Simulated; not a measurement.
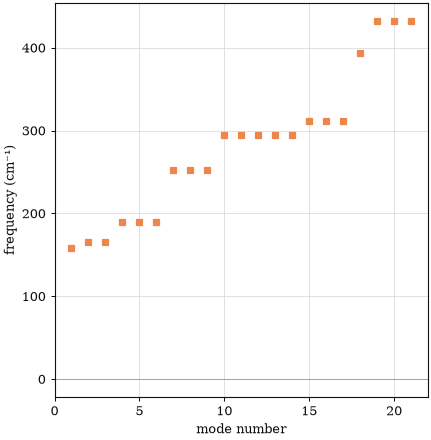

The picture above shows the zone-centre optical phonon frequencies (the three acoustic modes are left out) for SiRu, space group P2_13 (No. 198).

The given structure:
```
Si Ru
1.0
     4.73586    0.00000    0.00000
     0.00000    4.73586    0.00000
     0.00000    0.00000    4.73586
Si Ru
4 4
Direct
  0.16244 0.33756 0.66244
  0.33756 0.66244 0.16244
  0.66244 0.16244 0.33756
  0.83756 0.83756 0.83756
  0.87078 0.62922 0.37078
  0.62922 0.37078 0.87078
  0.37078 0.87078 0.62922
  0.12922 0.12922 0.12922
```

How it was computed, with an electronic-structure code: harmonic phonon frequencies at the zone centre with atoms at rest in the given cell, without the long-range term of polar modes, the three translations left out, imaginary frequencies are negative; plane waves with PAW datasets, Γ-centred k mesh. Level: PBE, no spin polarisation.

wave cutoff 420 eV; k mesh 8×8×8; occupations Gaussian; smearing width 0.01 eV; pressure 0 GPa; phonon method linear response.

### Is the structure dynamically stable by these modes?

No frequency is imaginary, so the structure is stable to these displacements (zone-boundary modes weren't tested here).

### What is the highest frequency?

The highest mode lies at 432.6 cm⁻¹ (without the field of polar modes).

Limits of the calculation: a crossing between the sampled k points may be missed.

The computed values:

| frequency (cm⁻¹) |
| --- |
| 158.6 |
| 165.0 |
| 165.0 |
| 189.2 |
| 189.2 |
| 189.2 |
| 252.8 |
| 252.8 |
| 252.8 |
| 294.2 |
| 294.2 |
| 294.2 |
| 294.4 |
| 294.4 |
| 311.3 |
| 311.3 |
| 311.3 |
| 393.8 |
| 432.6 |
| 432.6 |
| 432.6 |

Cost: the PBE phonon run behind this took 9.9 min of wall time on one thread of Intel Xeon Platinum 8488C (Sapphire Rapids), with a peak memory of 1.6 GiB. Command: `dft run input.yaml --threads 1 --pin off --max-ram 2560MiB --backend cpu --events-out ev --progress --plain --runs-dir out`. The host was shared with other jobs. The program was a development build.
